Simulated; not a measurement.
Geometry relaxation, with input and output: SiO$_{2}$ (part 2 of 2)

The same run, continued: SiO$_{2}$ (Imma, 12 atoms in the cell); DFT LDA, scalar-relativistic, plane waves, PAW, no spin polarisation; cutoff 420 eV, 6×6×6 k-mesh, Gaussian smearing of 0.02 eV. The structure derives from a Materials Project entry.

Geometry of the input (Å; fractional positions):
```
-2.6233  4.7768  4.4417
2.6233  -4.7768  4.4417
2.6233  4.7768  -4.4417
Si 0.9295  0.8449  0.0846
Si 0.7397  0.1551  0.5846
Si 0.0705  0.1551  0.9154
Si 0.2603  0.8449  0.4154
O  0.1307  0.8807  0.2500
O  0.8693  0.1193  0.7500
O  0.7932  0.5000  0.7932
O  0.2068  0.0000  0.7068
O  0.2068  0.5000  0.2068
O  0.7932  -0.0000  0.2932
O  0.0000  0.0000  0.0000
O  0.5000  0.0000  0.5000
```

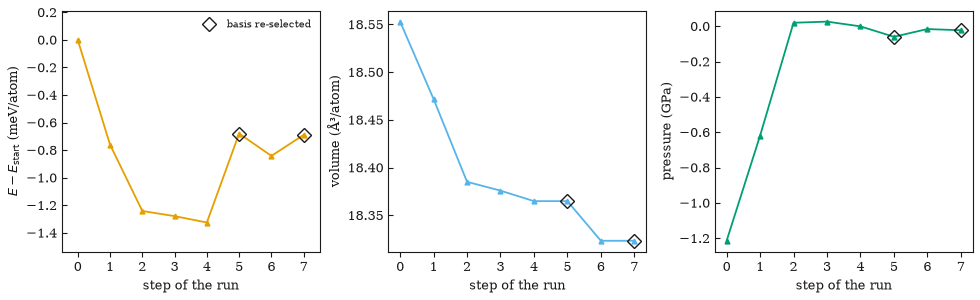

Fig. 1: Progress of the relaxation, step by step (the first geometry is step 0 here and step 1 in the log).

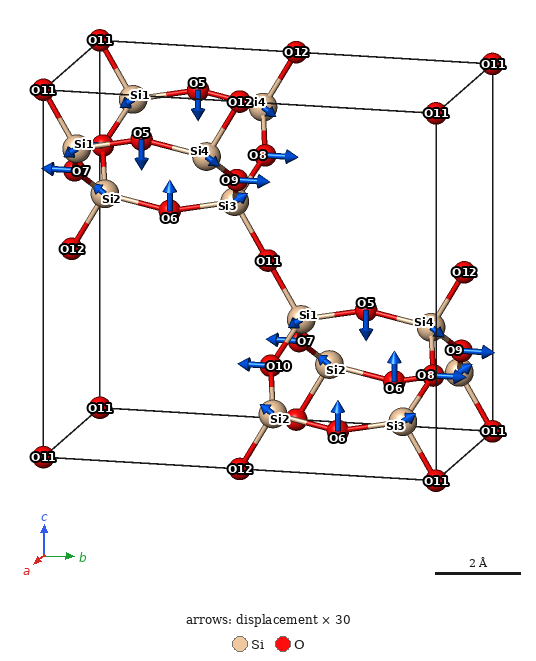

Fig. 2: The starting structure with the displacements (without the part carried along by the change of the cell) as blue arrows, magnified 30 times (ball-and-stick view of the cell 2 times as large as that of the calculation, set on its symmetry axes, seen slightly off an axis). The energy falls by 0.8 meV per atom in 5 geometry steps. Largest force component: 0.087 eV/Å at the start, 0.005 eV/Å at the end. Pressure: −1.21 GPa at the start and −0.02 GPa at the end. The largest moves relative to the cell, 0.027 Å, are those of O7, O8, O9 and O10. By element the largest moves are O 0.027 Å, Si 0.013 Å. The drawn cell changes as follows: a 5.247 → 5.230 Å (−0.3 %), b 9.554 → 9.476 Å (−0.8 %), c 8.883 → 8.873 Å (−0.1 %); the volume changes by −1.2 %. Distances before and after: Si1–O5 1.612 → 1.606 Å, Si1–O10 1.609 → 1.604 Å. The space group stays Imma (No. 74). The energy change given includes the shifts at the re-selections in mid-walk, which come without any move. A last SCF at the same geometry on a re-selected plane-wave basis shifts the energy by +0.2 meV per atom. (Atoms are counted from 1 in the order of the input.)

```
basis re-selected at this cell: Δ(F+E_penalty+E_count) = +1.834e-3 eV, ΔP = -0.007 GPa vs the last step (what re-selecting the basis moved, of the pressure what is left beyond the Pulay correction that the steps carried, after the strain that the cell walked since its last selection, with what the two solves' SCF thresholds leave and, on support functions, any second-order correction that the steps lacked; it is no measure of the basis error at this ecutwfc). This SCF's stress stands 4.66e-2 GPa from its target on what of the cell is left free (relax.cell.stress_tol is 5.00e-2 GPa) and its largest allowed force component is 4.99e-3 eV/Å (relax.f_tol is 5.00e-3 eV/Å): within both
SCF converged after 5 iterations
Free energy (F): -6890.576477 eV
Harris-Foulkes:  -6890.576477 eV  (|F-HF|=3.09e-11)
Internal energy: -6890.576477 eV  (E = F + TS)
E sigma→0 (E₀):  -6890.576477 eV
Fermi energy:    1.974782 eV
--- Per-component energies (eV) ---
  E_band       = -497.858168
  E_kinetic    = 1604.439912
  E_local      = -6047.010349  (includes V_loc(G=0)·N_el)
  E_nonlocal   = 502.557221
  E_hartree    = 2350.247836
  E_xc         = -802.501149
  E_vxc        = -939.062253  (∫ρ·V_xc dr)
  E_paw        = -3133.347653  (= ΣΔE_a)
  E_vpaw       = -319.299920  (= ΣTr[D̂ρ^β])
  E_aug_tail   = 0.021399  (compensation charges beyond the density's cutoff)
  E_ewald      = -1366.096388
  E_core_change = 1.112695  (= ΣΔE_core)
  E_smearing   = -0.000000  (= −TS)
  E_closure    = 0.000000  (closes the sum)
  Σ components = -6890.576477   (vs F -6890.576477, Δ=0.00e0)
--- Forces (eV/Å), atoms counted from 1 ---
  atom   1  Si     0.00000000     0.00071943     0.00499052
  atom   2  Si     0.00000000     0.00071943    -0.00499052
  atom   3  Si     0.00000000    -0.00071943    -0.00499052
  atom   4  Si     0.00000000    -0.00071943     0.00499052
  atom   5  O      0.00000000     0.00000000    -0.00192865
  atom   6  O      0.00000000     0.00000000     0.00192865
  atom   7  O     -0.00000000    -0.00009577     0.00000000
  atom   8  O      0.00000000     0.00009577     0.00000000
  atom   9  O     -0.00000000     0.00009577     0.00000000
  atom  10  O      0.00000000    -0.00009577    -0.00000000
  atom  11  O      0.00000000     0.00000000     0.00000000
  atom  12  O      0.00000000     0.00000000     0.00000000
  max |Σ_I F_I| component: 1.08e-18 eV/Å
--- Stress (GPa, compression-positive) ---
       -0.002467       0.000000       0.000000
        0.000000      -0.046643       0.000000
        0.000000       0.000000      -0.018961
  P = ⅓ Tr σ = -0.0227 GPa (-0.227 kbar)
--- Band table (eV; the first three rows and the last of 46) ---
  k-point 0: bands = ["-20.0738", "-19.1272", "-18.6156", "-18.5625", "-17.9845", "-17.9298", "-17.9177", "-17.9036", "-9.7475", "-9.3041", "-8.7327", "-6.6144", "-6.4939", "-6.4510", "-6.4282", "-5.8891", "-4.2597", "-4.0408", "-3.4321", "-3.3934", "-2.9082", "-2.9047", "-2.8683", "-2.8472", "-2.2621", "-2.2135", "-2.1980", "-2.0378", "-1.7909", "-1.4811", "-1.1950", "-0.7389", "4.6884", "7.6289", "7.9640", "8.1305", "8.3399", "8.3663", "8.7100", "9.0431", "9.0797", "9.4408", "9.5320", "9.8845"]
  k-point 1: bands = ["-20.0050", "-19.0805", "-18.8215", "-18.5203", "-17.9768", "-17.9260", "-17.9181", "-17.9063", "-9.7357", "-9.0102", "-8.7999", "-6.6160", "-6.5694", "-6.4833", "-6.3974", "-5.8718", "-4.2448", "-4.0820", "-3.5505", "-3.3311", "-3.0137", "-2.8978", "-2.8830", "-2.7592", "-2.3877", "-2.2490", "-2.2360", "-1.9050", "-1.7886", "-1.6656", "-1.1231", "-0.9025", "5.0008", "7.6224", "8.0514", "8.1472", "8.4419", "8.7272", "8.8127", "8.9624", "9.1786", "9.3795", "9.4755", "10.0986"]
  k-point 2: bands = ["-19.8071", "-19.1546", "-18.9513", "-18.6053", "-17.9576", "-17.9305", "-17.9135", "-17.9124", "-9.5717", "-8.9970", "-8.3679", "-7.0057", "-6.4997", "-6.4973", "-6.2778", "-5.9099", "-4.2356", "-4.1872", "-3.6097", "-3.3318", "-3.2076", "-2.9716", "-2.8138", "-2.5898", "-2.4984", "-2.3613", "-2.2080", "-2.0921", "-1.9915", "-1.4392", "-1.2716", "-1.0703", "5.8223", "7.6170", "8.1353", "8.1890", "8.3661", "8.4866", "9.0086", "9.1746", "9.5547", "9.6816", "9.7929", "9.8074"]
  k-point 45: bands = ["-19.6791", "-19.6094", "-19.1282", "-17.9482", "-17.9422", "-17.9171", "-17.9087", "-17.9055", "-10.7593", "-8.5064", "-7.5757", "-7.5446", "-6.7686", "-6.2755", "-6.0798", "-6.0629", "-4.1011", "-4.0356", "-3.7092", "-3.5979", "-3.1234", "-2.9350", "-2.8386", "-2.7060", "-2.5678", "-2.5216", "-2.3741", "-2.1030", "-1.3298", "-0.9955", "-0.9814", "-0.7581", "6.6083", "6.7213", "6.9591", "7.1080", "7.9040", "8.1457", "8.2404", "9.4236", "9.4366", "9.5024", "10.2044", "10.2152"]
--- Relaxed structure (6 steps of the walk, 6 accepted, 2 SCFs on fresh bases) ---
  F+E_penalty+E_count = -6890.57647672 eV   max|allowed force component| = 4.991e-3 eV/Å   (the final SCF, on the basis selected at the relaxed cell)
  cell:  # Å, volume = 219.8796 Å³
    - [-2.6150634108660924, 4.737872044428454, 4.4366928287553575]
    - [2.6150634108660924, -4.737872044428454, 4.4366928287553575]
    - [2.6150634108660924, 4.737872044428454, -4.4366928287553575]
  atoms:
    - { symbol: Si, position: [0.9275554307222764, 0.8441015155800258, 0.08345391514225069] }
    - { symbol: Si, position: [0.7393523995622246, 0.15589848441997403, 0.5834539151422506] }
    - { symbol: Si, position: [0.07244456927772341, 0.15589848441997417, 0.9165460848577492] }
    - { symbol: Si, position: [0.26064760043777513, 0.8441015155800258, 0.4165460848577493] }
    - { symbol: O, position: [0.127835315147886, 0.8778353151478859, 0.25] }
    - { symbol: O, position: [0.8721646848521141, 0.12216468485211388, 0.7500000000000001] }
    - { symbol: O, position: [0.7902924886731838, 0.4999999999999999, 0.7902924886731839] }
    - { symbol: O, position: [0.20970751132681614, 5.551115123125783e-17, 0.7097075113268161] }
    - { symbol: O, position: [0.20970751132681628, 0.49999999999999994, 0.20970751132681634] }
    - { symbol: O, position: [0.7902924886731839, -1.1102230246251565e-16, 0.29029248867318386] }
    - { symbol: O, position: [-1.2660308426277792e-20, 1.5256100452142858e-21, -1.4185918471492078e-20] }
    - { symbol: O, position: [0.5, 1.5256100452142858e-21, 0.5] }
```

**Trajectory as extended XYZ (Å, eV, eV/Å), 8 frames, from step=1 to step=8**
```
12
Lattice="-2.6233 4.7768 4.4417 2.6233 -4.7768 4.4417 2.6233 4.7768 -4.4417" Properties=species:S:1:pos:R:3:forces:R:3 step=1 energy=-6890.56821 pressure_GPa=-1.21
Si    0.0000    0.8083    7.5059    0.0000   0.0875  -0.0551
Si    0.0000    5.5850    1.3774    0.0000   0.0875   0.0551
Si    2.6233    3.9685   -3.0643    0.0000  -0.0875   0.0551
Si    2.6233   -0.8083    3.0643    0.0000  -0.0875  -0.0551
O     2.6233   -2.3884    3.3818    0.0000   0.0000  -0.0336
O     0.0000    7.1651    1.0599    0.0000   0.0000   0.0336
O     1.3117    5.1892    2.2208    0.0000   0.0341   0.0000
O     1.3117    4.3643   -2.2208    0.0000  -0.0341   0.0000
O     1.3117   -0.4125    2.2208    0.0000  -0.0341   0.0000
O    -1.3117    5.1892    2.2208    0.0000   0.0341   0.0000
O     0.0000    0.0000    0.0000    0.0000   0.0000   0.0000
O     0.0000    4.7768    0.0000    0.0000   0.0000   0.0000
12
Lattice="-2.6195 4.7702 4.4347 2.6195 -4.7702 4.4347 2.6195 4.7702 -4.4347" Properties=species:S:1:pos:R:3:forces:R:3 step=2 energy=-6890.57733 pressure_GPa=-0.62
Si    0.0000    0.8075    7.4937    0.0000   0.0568  -0.0336
Si    0.0000    5.5778    1.3756    0.0000   0.0568   0.0336
Si    2.6195    3.9627   -3.0591    0.0000  -0.0568   0.0336
Si    2.6195   -0.8075    3.0591    0.0000  -0.0568  -0.0336
O     2.6195   -2.3851    3.3769    0.0000   0.0000  -0.0145
O     0.0000    7.1554    1.0578    0.0000   0.0000   0.0145
O     1.3098    5.1813    2.2173    0.0000   0.0099   0.0000
O     1.3098    4.3592   -2.2173    0.0000  -0.0099   0.0000
O     1.3098   -0.4110    2.2173    0.0000  -0.0099   0.0000
O    -1.3098    5.1813    2.2173    0.0000   0.0099   0.0000
O     0.0000    0.0000    0.0000    0.0000   0.0000   0.0000
O     0.0000    4.7702    0.0000    0.0000   0.0000   0.0000
12
Lattice="-2.6155 4.7629 4.4276 2.6155 -4.7629 4.4276 2.6155 4.7629 -4.4276" Properties=species:S:1:pos:R:3:forces:R:3 step=3 energy=-6890.58310 pressure_GPa=0.02
Si    0.0000    0.8067    7.4811    0.0000   0.0122  -0.0036
Si    0.0000    5.5695    1.3740    0.0000   0.0122   0.0036
Si    2.6155    3.9562   -3.0535    0.0000  -0.0122   0.0036
Si    2.6155   -0.8067    3.0535    0.0000  -0.0122  -0.0036
O     2.6155   -2.3814    3.3718    0.0000   0.0000   0.0053
O     0.0000    7.1443    1.0558    0.0000   0.0000  -0.0053
O     1.3077    5.1719    2.2138    0.0000  -0.0136   0.0000
O     1.3077    4.3539   -2.2138    0.0000   0.0136   0.0000
O     1.3077   -0.4090    2.2138    0.0000   0.0136   0.0000
O    -1.3077    5.1719    2.2138    0.0000  -0.0136   0.0000
O     0.0000    0.0000    0.0000    0.0000   0.0000   0.0000
O     0.0000    4.7629    0.0000    0.0000   0.0000   0.0000
12
Lattice="-2.6156 4.7588 4.4289 2.6156 -4.7588 4.4289 2.6156 4.7588 -4.4289" Properties=species:S:1:pos:R:3:forces:R:3 step=4 energy=-6890.58355 pressure_GPa=0.03
Si    0.0000    0.8042    7.4823    0.0000   0.0138  -0.0055
Si    0.0000    5.5630    1.3754    0.0000   0.0138   0.0055
Si    2.6156    3.9547   -3.0535    0.0000  -0.0138   0.0055
Si    2.6156   -0.8042    3.0535    0.0000  -0.0138  -0.0055
O     2.6156   -2.3794    3.3691    0.0000   0.0000   0.0033
O     0.0000    7.1382    1.0597    0.0000   0.0000  -0.0033
O     1.3078    5.1638    2.2144    0.0000  -0.0124   0.0000
O     1.3078    4.3538   -2.2144    0.0000   0.0124   0.0000
O     1.3078   -0.4050    2.2144    0.0000   0.0124   0.0000
O    -1.3078    5.1638    2.2144    0.0000  -0.0124   0.0000
O     0.0000    0.0000    0.0000    0.0000   0.0000   0.0000
O     0.0000    4.7588    0.0000    0.0000   0.0000   0.0000
12
Lattice="-2.6154 4.7542 4.4310 2.6154 -4.7542 4.4310 2.6154 4.7542 -4.4310" Properties=species:S:1:pos:R:3:forces:R:3 step=5 energy=-6890.58411 pressure_GPa=-0.00
Si    0.0000    0.8009    7.4844    0.0000  -0.0015  -0.0018
Si    0.0000    5.5551    1.3776    0.0000  -0.0015   0.0018
Si    2.6154    3.9532   -3.0534    0.0000   0.0015   0.0018
Si    2.6154   -0.8009    3.0534    0.0000   0.0015  -0.0018
O     2.6154   -2.3771    3.3644    0.0000   0.0000   0.0001
O     0.0000    7.1312    1.0666    0.0000   0.0000  -0.0001
O     1.3077    5.1524    2.2155    0.0000  -0.0003   0.0000
O     1.3077    4.3560   -2.2155    0.0000   0.0003   0.0000
O     1.3077   -0.3982    2.2155    0.0000   0.0003   0.0000
O    -1.3077    5.1524    2.2155    0.0000  -0.0003   0.0000
O     0.0000    0.0000    0.0000    0.0000   0.0000   0.0000
O     0.0000    4.7542    0.0000    0.0000   0.0000   0.0000
12
Lattice="-2.6154 4.7542 4.4310 2.6154 -4.7542 4.4310 2.6154 4.7542 -4.4310" Properties=species:S:1:pos:R:3:forces:R:3 step=6 energy=-6890.57636 pressure_GPa=-0.06
Si    0.0000    0.8009    7.4844    0.0000  -0.0013  -0.0018
Si    0.0000    5.5551    1.3776    0.0000  -0.0013   0.0018
Si    2.6154    3.9532   -3.0534    0.0000   0.0013   0.0018
Si    2.6154   -0.8009    3.0534    0.0000   0.0013  -0.0018
O     2.6154   -2.3771    3.3644    0.0000   0.0000   0.0001
O     0.0000    7.1312    1.0666    0.0000   0.0000  -0.0001
O     1.3077    5.1524    2.2155    0.0000  -0.0004   0.0000
O     1.3077    4.3560   -2.2155    0.0000   0.0004   0.0000
O     1.3077   -0.3982    2.2155    0.0000   0.0004   0.0000
O    -1.3077    5.1524    2.2155    0.0000  -0.0004   0.0000
O     0.0000    0.0000    0.0000    0.0000   0.0000   0.0000
O     0.0000    4.7542    0.0000    0.0000   0.0000   0.0000
12
Lattice="-2.6151 4.7379 4.4367 2.6151 -4.7379 4.4367 2.6151 4.7379 -4.4367" Properties=species:S:1:pos:R:3:forces:R:3 step=7 energy=-6890.57831 pressure_GPa=-0.02
Si    0.0000    0.7908    7.4900    0.0000   0.0006   0.0050
Si    0.0000    5.5287    1.3833    0.0000   0.0006  -0.0050
Si    2.6151    3.9471   -3.0533    0.0000  -0.0006  -0.0050
Si    2.6151   -0.7908    3.0533    0.0000  -0.0006   0.0050
O     2.6151   -2.3689    3.3527    0.0000   0.0000  -0.0019
O     0.0000    7.1068    1.0840    0.0000   0.0000   0.0019
O     1.3075    5.1197    2.2183    0.0000   0.0000   0.0000
O     1.3075    4.3561   -2.2183    0.0000   0.0000   0.0000
O     1.3075   -0.3818    2.2183    0.0000   0.0000   0.0000
O    -1.3075    5.1197    2.2183    0.0000   0.0000   0.0000
O     0.0000    0.0000    0.0000    0.0000   0.0000   0.0000
O     0.0000    4.7379    0.0000    0.0000   0.0000   0.0000
12
Lattice="-2.6151 4.7379 4.4367 2.6151 -4.7379 4.4367 2.6151 4.7379 -4.4367" Properties=species:S:1:pos:R:3:forces:R:3 step=8 energy=-6890.57648 pressure_GPa=-0.02
Si    0.0000    0.7908    7.4900    0.0000   0.0007   0.0050
Si    0.0000    5.5287    1.3833    0.0000   0.0007  -0.0050
Si    2.6151    3.9471   -3.0533    0.0000  -0.0007  -0.0050
Si    2.6151   -0.7908    3.0533    0.0000  -0.0007   0.0050
O     2.6151   -2.3689    3.3527    0.0000   0.0000  -0.0019
O     0.0000    7.1068    1.0840    0.0000   0.0000   0.0019
O     1.3075    5.1197    2.2183    0.0000  -0.0001   0.0000
O     1.3075    4.3561   -2.2183    0.0000   0.0001   0.0000
O     1.3075   -0.3818    2.2183    0.0000   0.0001   0.0000
O    -1.3075    5.1197    2.2183    0.0000  -0.0001   0.0000
O     0.0000    0.0000    0.0000    0.0000   0.0000   0.0000
O     0.0000    4.7379    0.0000    0.0000   0.0000   0.0000
```

Cost: a run of the LDA cell relaxation behind this (12 atoms in its input) took 1.8 min (wall time) on 2 threads of Arm Neoverse V2, with a peak memory of 0.63 GiB. The command was `dft run input.yaml --threads 2 --pin off --max-ram 5120MiB --backend cpu --events-out ev --progress --plain --runs-dir out`. The host was shared, and the program was a development build.
